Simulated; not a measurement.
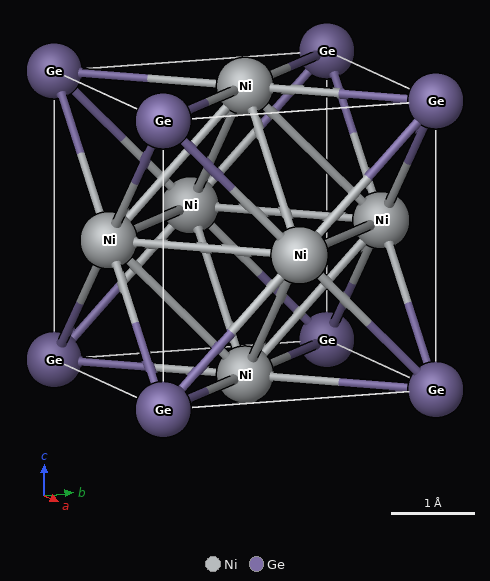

Normal modes of a crystal of Ni3Ge, space group Pm-3m (No. 221), at the zone centre. A ball-and-stick model of the cell of the calculation, seen slightly off an axis.

Method: DFT PBE, scalar-relativistic, plane waves, PAW.

Input
```yaml
crystal:
  lattice:
    - [3.5804304969, 0.0, 0.0]
    - [0.0, 3.5804304969, 0.0]
    - [0.0, 0.0, 3.5804304969]
  atoms:
    - { symbol: Ni, position: [0.5, 0.0, 0.5] }
    - { symbol: Ni, position: [0.0, 0.5, 0.5] }
    - { symbol: Ni, position: [0.5, 0.5, 0.0] }
    - { symbol: Ge, position: [0.0, 0.0, 0.0] }
basis:
  ecutwfc: 420
kpoints:
  mp_grid: { grid: [14, 14, 14] }
hamiltonian:
  xc: pbe
scf:
  occupations: { method: fermi_dirac, width: 0.15 }
output:
  eigenvalues: true
phonons:
  method: dfpt
  eigenvectors: true
```

Run as
```bash
dft run input.yaml --threads 1 --pin off --max-ram 2560MiB --backend cpu --events-out ev --progress --plain --runs-dir out
```

The frequencies depend somewhat on the k-mesh and the smearing.

Which optical modes does it have, at what frequencies, and is it stable there?

The calculation's cell holds 4 atoms, so there are 9 optical modes, in 3 levels. The optical modes span 2T₁u + T₂u. No level is unstable.

```json
{"level": "1", "symmetry": "T₁u", "frequency (cm⁻¹)": "161", "activity": "infrared-active"}
{"level": "2", "symmetry": "T₂u", "frequency (cm⁻¹)": "180", "activity": "silent"}
{"level": "3", "symmetry": "T₁u", "frequency (cm⁻¹)": "278", "activity": "infrared-active"}
```

In this calculation the crystal has no gap, so free carriers would screen its infrared response.

The modes drawn as arrows (one member of each degenerate set):

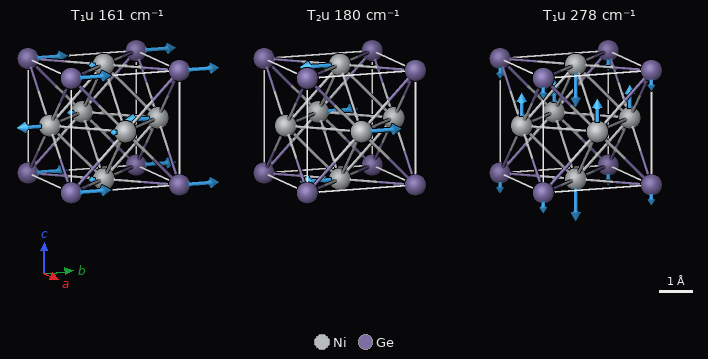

Limits of the set-up: an element that often carries a moment was run without spin polarisation.

Timing: the PBE phonon run behind this took 9.4 min on one thread of Arm Neoverse V2, with a peak memory of 2.3 GiB. The host was shared, so the time is rough. The program was a development build.
